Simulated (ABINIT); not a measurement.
System: La2O3, space group P-62m, 5 atoms in the cell.

```cif
data_structure
_symmetry_space_group_name_H-M 'P 1'
_symmetry_Int_Tables_number 1
_cell_length_a 6.2668
_cell_length_b 6.2668
_cell_length_c 3.2998
_cell_angle_alpha 90.000
_cell_angle_beta 90.000
_cell_angle_gamma 120.000
_cell_volume 112.23
loop_
_atom_site_label
_atom_site_type_symbol
_atom_site_fract_x
_atom_site_fract_y
_atom_site_fract_z
_atom_site_occupancy
La1 La 0.66667 0.33333 0.50000 1
La2 La 0.33333 0.66667 0.50000 1
O1 O 0.50801 0.00000 0.00000 1
O2 O 0.00000 0.50801 0.00000 1
O3 O 0.49199 0.49199 0.00000 1
```

ABINIT; PBEsol, JTH PAW PBE v2.0, no spin polarisation, no spin-orbit coupling, 5×5×8 k mesh, 626 eV cutoff.

What does the calculation give for the electronic structure? The path is Γ–M–K–Γ–A–L–H–A.

The material is gapped. The gap along this path is 1.45 eV and indirect, from the valence-band top at A to the conduction-band bottom at Γ; the smallest direct gap is 1.96 eV, at Γ. The top valence level at A is a single band, not degenerate (spin aside). The direct gaps are 1.96 eV at Γ, 4.12 eV at K and 3.58 eV at M. Within the window shown, the tallest peak of the filled states lies 1.3 eV under the valence-band top, at about 8.8 states per eV and cell.

The PAW data sets were made with another functional. Spin-orbit coupling is left out, which matters for La. Semilocal functionals put the empty 4f levels of La too low. LDA, GGA and most meta-GGA functionals understate gaps. The usual form of La2O3 is the A type (P-3m1).

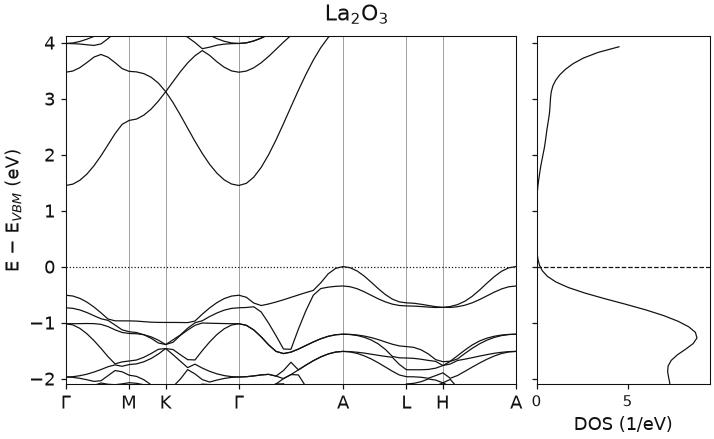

Band structure and density of states. Energies are counted from the top of the valence band. The path runs straight from each named point to the next. The DOS curve is built from the levels of the k mesh with Gaussians 0.55 eV wide, which also blur the band edges; ripples of that width can come from the mesh.

Timing: the PBEsol band structure behind this (5 atoms in its input) needed 8.7 min of wall time on one thread of Arm Neoverse V2. The command was `abinit run.abi > log 2>&1`. The host was shared with other jobs, which can slow a run.
